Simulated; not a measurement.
A periodic structure is given below.

```
Sn O
1.0
     3.62683    0.00000    0.00000
     0.00000    3.62683    0.00000
     0.00000    0.00000    4.14947
Sn O
2 2
Direct
  0.00000 0.50000 0.28072
  0.50000 0.00000 0.71928
  0.00000 0.00000 0.00000
  0.50000 0.50000 0.00000
```

> Summarise the structure in words.

It has the composition SnO. Its lattice is primitive tetragonal, its space group P4/nmm (No. 129). The cell has 4 atoms, namely 2 Sn, 2 O. The coordination shell of Sn holds four O at 2.16 Å. Each O has four Sn in a tetrahedral arrangement at 2.16 Å. The contacts within bonding distance build SnO layers parallel to (001).

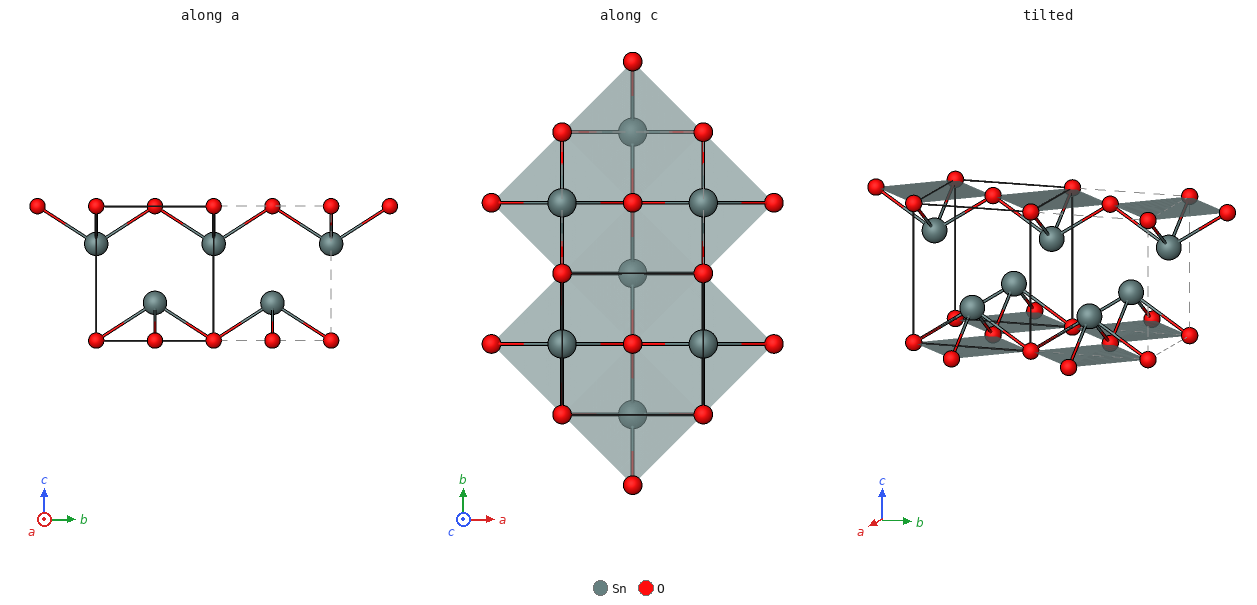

Polyhedral representation of a periodic structure, projected along the a axis, along the c axis and slightly off an axis. The conventional unit cell (solid box) is repeated to 1×2×1 cells. Some atoms of the next cells are drawn as well. Colours: tin teal, oxygen red.

The cell started as a structure as deposited in the Crystallography Open Database. It was relaxed with DFT PBEsol, scalar-relativistic, plane waves, PAW under a constraint or pressure on the cell, so some stress remains.

At this level of theory the cell isn't at rest (compressed, at 18 GPa), so its distances can differ from those at equilibrium, the more so the softer the solid.

The PBEsol cell relaxation behind this (4 atoms in its input) needed 83 s (wall time) on one thread of Intel Xeon Platinum 8488C (Sapphire Rapids), with a peak memory of 0.55 GiB. Launch command: `dft run input.yaml --threads 1 --pin off --max-ram 3072MiB --backend cpu --events-out ev --progress --plain --runs-dir out`. The host was shared, so the time is rough. The program was a development build.
